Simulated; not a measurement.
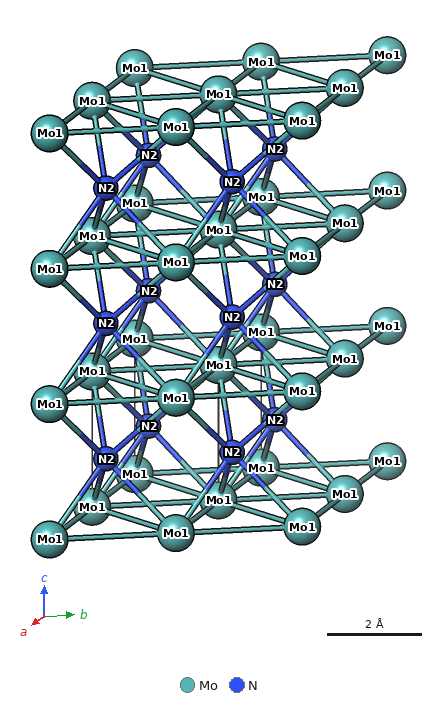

The structure as given in the input (ball-and-stick view of the cell of the calculation, repeated 2 × 2 × 3, seen slightly off an axis; atoms are numbered from 1 in the order of the input).

**MoN: a changed input and its effect**

System: MoN (P-6m2, 2 atoms in the cell).
Method of run 1: DFT PBEsol, scalar-relativistic, plane waves, PAW, no spin polarisation.

The structure derives from a Materials Project entry. Text and figures count atoms from 1; the logs count them from 0 in places.

## The input, run 1
```yaml
crystal:
  lattice:
    - [2.7415516228, 0.0, 0.0]
    - [-1.3707758114, 2.3742533511, 0.0]
    - [0.0, 0.0, 2.998884]
  atoms:
    - { symbol: Mo, position: [0.0, 0.0, 0.0] }
    - { symbol: "N", position: [0.6666666667, 0.3333333333, 0.5] }
basis:
  ecutwfc: 420
kpoints:
  mp_grid: { grid: [18, 18, 16] }
hamiltonian:
  xc: pbesol
scf:
  occupations: { method: gaussian, width: 0.15 }
output:
  forces: true
  stress: true
  eigenvalues: true
```

Command:
```bash
dft run input.yaml --threads 1 --pin off --max-ram 1228MiB --backend cpu --events-out ev --progress --plain --runs-dir out
```

Hardware: 1 thread of an Arm (aarch64) CPU, shared host.

## Output, shortened to warnings, some set-up lines, iterations and results (run 1)
```
Basis set: ecut = 420 eV, 389 PW (Γ), exchange–correlation on 40×40×48 points (8 copies of the dense FFT grid, shifted against one another)
Symmetry: 12 space group operations
k-points: 333 of 5184 (time reversal used)
Initial density: superposition of atomic densities (neutral atoms: chi_scale 0, normalization atom), corrected by the library's trained network
[...]
SCF iter   1: F=—  HF=-5276.788901 eV  |F-HF|=—  |Δ(HF+E_count)|=         —  Δρ=2.21e-2  dr2=9.83e-2  ethr=1.77e-3  ⟨swp⟩=5.3  Hψ=24160  notcnv=0
SCF iter   2: F=—  HF=-5276.780004 eV  |F-HF|=—  |Δ(HF+E_count)|=   8.90e-3  Δρ=1.47e-2  dr2=4.86e-2  ethr=5.17e-4  ⟨swp⟩=1.0  Hψ=7326  notcnv=0
SCF iter   3: F=—  HF=-5276.771265 eV  |F-HF|=—  |Δ(HF+E_count)|=   8.74e-3  Δρ=1.58e-3  dr2=2.78e-4  ethr=2.56e-4  ⟨swp⟩=1.7  Hψ=5359  notcnv=0
SCF iter   4: F=—  HF=-5276.771150 eV  |F-HF|=—  |Δ(HF+E_count)|=   1.15e-4  Δρ=4.42e-4  dr2=3.66e-5  ethr=1.47e-6  ⟨swp⟩=2.0  Hψ=7523  notcnv=0
SCF iter   5: F=—  HF=-5276.771140 eV  |F-HF|=—  |Δ(HF+E_count)|=   1.05e-5  Δρ=4.95e-5  dr2=1.77e-7  ethr=1.92e-7  ⟨swp⟩=2.9  Hψ=7741  notcnv=0
SCF iter   6: F=-5276.771140 eV  HF=-5276.771140 eV  |F-HF|=1.11e-9  |Δ(HF+E_count)|=   1.77e-8  Δρ=9.22e-6  dr2=7.14e-9  ethr=5.26e-10  ⟨swp⟩=6.8  Hψ=21891  notcnv=0
SCF 1 converged in 6 iterations: F = -5276.771140 eV  dr2 = 7.14e-9
SCF converged after 6 iterations
Free energy (F): -5276.771140 eV
Harris-Foulkes:  -5276.771140 eV  (|F-HF|=1.11e-9)
Internal energy: -5276.759152 eV  (E = F + TS)
E sigma→0 (E₀):  -5276.765146 eV
Entropy (-TS):   -0.011988 eV (-5.994 meV/atom)
Fermi energy:    21.794197 eV
--- Per-component energies (eV) ---
  E_band       = -6.162612
  E_kinetic    = 574.640671
  E_local      = -848.235723  (includes V_loc(G=0)·N_el)
  E_nonlocal   = 189.887209
  E_hartree    = 273.831699
  E_xc         = -243.238080
  E_vxc        = -306.288348  (∫ρ·V_xc dr)
  E_paw        = -3265.963362  (= ΣΔE_a)
  E_vpaw       = -163.829721  (= ΣTr[D̂ρ^β])
  E_aug_tail   = 0.000116  (compensation charges beyond the density's cutoff)
  E_ewald      = -1957.919081
  E_core_change = 0.237398  (= ΣΔE_core)
  E_smearing   = -0.011988  (= −TS)
  E_closure    = 0.000000  (closes the sum)
  Σ components = -5276.771140   (vs F -5276.771140, Δ=0.00e0)
--- Forces (eV/Å), atoms counted from 1 ---
  atom   1  Mo     0.00000000     0.00000000     0.00000000
  atom   2  N      0.00000000     0.00000000     0.00000000
  max |Σ_I F_I| component: 1.48e-16 eV/Å
--- Stress (GPa, compression-positive) ---
       18.019068       0.000000       0.000000
        0.000000      18.019068       0.000000
        0.000000       0.000000     -26.926369
  P = ⅓ Tr σ = 3.0373 GPa (30.373 kbar)
```

For run 2 the input was changed thus:
```diff
-  ecutwfc: 420
+  ecutwfc: "29.4 Ry"
+  convergence: { dr2_threshold: 1.0e-06 }
```

How does run 2 compare with run 1?

The free energy of run 2 is 3.0 meV per atom higher, which comes mainly from the change of cutoff or grids; a solver setting shouldn't move a converged energy. More plane waves can only lower the energy of a fixed Hamiltonian, so the higher cutoff gives the lower value. The number of SCF iterations is the same. The plane waves at Γ go from 389 to 363.

## Output, shortened to warnings, some set-up lines, iterations and results (run 2)
```
Warning: basis.ecutwfc = 400.00737781602356 eV is below the records' recommended 420 eV, and the density's cutoff is lower with it unless basis.ecutrho_ratio is high enough to keep the records' density cutoff: compare with a run at a higher cutoff
Warning: scf.convergence.dr2_threshold = 1e-6 eV is looser than this run's default, which is 1e-7 eV or tighter. The error in the forces grows as the threshold's square root, so leave the key out unless less accurate forces are enough
Warning: output.stress: scf.convergence.dr2_threshold = 1e-6 eV is looser than the 2e-10 eV advised for a printed stress (1e-10 eV for each atom of the cell: 2). What an SCF threshold leaves in a stress goes as its square root, and in the free energy as the threshold itself, and one threshold admits the most on a small cell: of the crystals measured, under no hybrid functional and no lock of the …
Basis set: ecut = 400.00737781602356 eV, 363 PW (Γ), exchange–correlation on 36×36×40 points (8 copies of the dense FFT grid, shifted against one another)
Symmetry: 12 space group operations
k-points: 333 of 5184 (time reversal used)
Initial density: superposition of atomic densities (neutral atoms: chi_scale 0, normalization atom), corrected by the library's trained network
[...]
SCF iter   1: F=—  HF=-5276.783112 eV  |F-HF|=—  |Δ(HF+E_count)|=         —  Δρ=2.22e-2  dr2=9.94e-2  ethr=1.77e-3  ⟨swp⟩=5.3  Hψ=23898  notcnv=0
SCF iter   2: F=—  HF=-5276.774069 eV  |F-HF|=—  |Δ(HF+E_count)|=   9.04e-3  Δρ=1.48e-2  dr2=4.91e-2  ethr=5.23e-4  ⟨swp⟩=1.0  Hψ=7326  notcnv=0
SCF iter   3: F=—  HF=-5276.765237 eV  |F-HF|=—  |Δ(HF+E_count)|=   8.83e-3  Δρ=1.61e-3  dr2=2.84e-4  ethr=2.59e-4  ⟨swp⟩=1.7  Hψ=5432  notcnv=0
SCF iter   4: F=—  HF=-5276.765137 eV  |F-HF|=—  |Δ(HF+E_count)|=   1.00e-4  Δρ=4.45e-4  dr2=3.64e-5  ethr=1.50e-6  ⟨swp⟩=2.0  Hψ=7529  notcnv=0
SCF iter   5: F=-5276.765127 eV  HF=-5276.765127 eV  |F-HF|=4.46e-8  |Δ(HF+E_count)|=   9.54e-6  Δρ=4.86e-5  dr2=1.84e-7  ethr=1.91e-7  ⟨swp⟩=2.9  Hψ=7729  notcnv=0
SCF iter   6: F=-5276.765127 eV  HF=-5276.765127 eV  |F-HF|=1.24e-9  |Δ(HF+E_count)|=   7.90e-9  Δρ=9.20e-6  dr2=7.21e-9  ethr=9.70e-10  ⟨swp⟩=4.0  Hψ=21430  notcnv=0
SCF 1 converged in 6 iterations: F = -5276.765127 eV  dr2 = 7.21e-9
SCF converged after 6 iterations
Free energy (F): -5276.765127 eV
Harris-Foulkes:  -5276.765127 eV  (|F-HF|=1.24e-9)
Internal energy: -5276.753138 eV  (E = F + TS)
E sigma→0 (E₀):  -5276.759133 eV
Entropy (-TS):   -0.011989 eV (-5.994 meV/atom)
Fermi energy:    21.794197 eV
--- Per-component energies (eV) ---
  E_band       = -6.162401
  E_kinetic    = 574.715893
  E_local      = -848.226777  (includes V_loc(G=0)·N_el)
  E_nonlocal   = 189.807425
  E_hartree    = 273.830779
  E_xc         = -243.258641
  E_vxc        = -306.314958  (∫ρ·V_xc dr)
  E_paw        = -3265.940242  (= ΣΔE_a)
  E_vpaw       = -163.805395  (= ΣTr[D̂ρ^β])
  E_aug_tail   = 0.000108  (compensation charges beyond the density's cutoff)
  E_ewald      = -1957.919081
  E_core_change = 0.237398  (= ΣΔE_core)
  E_smearing   = -0.011989  (= −TS)
  E_closure    = 0.000000  (closes the sum)
  Σ components = -5276.765127   (vs F -5276.765127, Δ=0.00e0)
--- Forces (eV/Å), atoms counted from 1 ---
  atom   1  Mo     0.00000000     0.00000000     0.00000000
  atom   2  N      0.00000000     0.00000000     0.00000000
  max |Σ_I F_I| component: 2.96e-16 eV/Å
--- Stress (GPa, compression-positive) ---
       18.036254       0.000000       0.000000
        0.000000      18.036254       0.000000
        0.000000       0.000000     -26.917713
  P = ⅓ Tr σ = 3.0516 GPa (30.516 kbar)
```

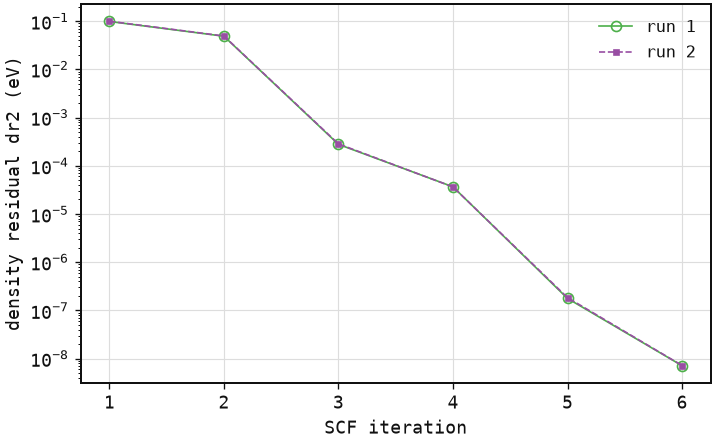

Convergence of the two runs: density residual dr2 against the SCF iteration. Run 1 takes 6 iterations in all, and run 2 takes 6.

## The two runs side by side

```tsv
quantity	run 1	run 2
outcome	converged	converged
free energy per atom (eV)	−2638.3856	−2638.3826
energy per atom, smearing taken to zero (eV)	−2638.3826	−2638.3796
gap on the mesh (eV)	0.00	0.00
pressure (GPa)	3.04	3.05
largest force (eV/Å)	0.000	0.000
SCF iterations	6	6
irreducible k-points	333	333
plane waves at Γ	389	363
wall time (shared host)	9.6 s	9.5 s
```

For both runs: The cell holds an odd number of electrons but the run has no spin polarisation. For run 2: These settings are looser than, or depart from, a standard set-up, so the numbers are not reference values for this system. Warnings: the cutoff is below the recommended one; the SCF threshold is loose for the printed forces; the SCF threshold is looser than advised for the printed stress.
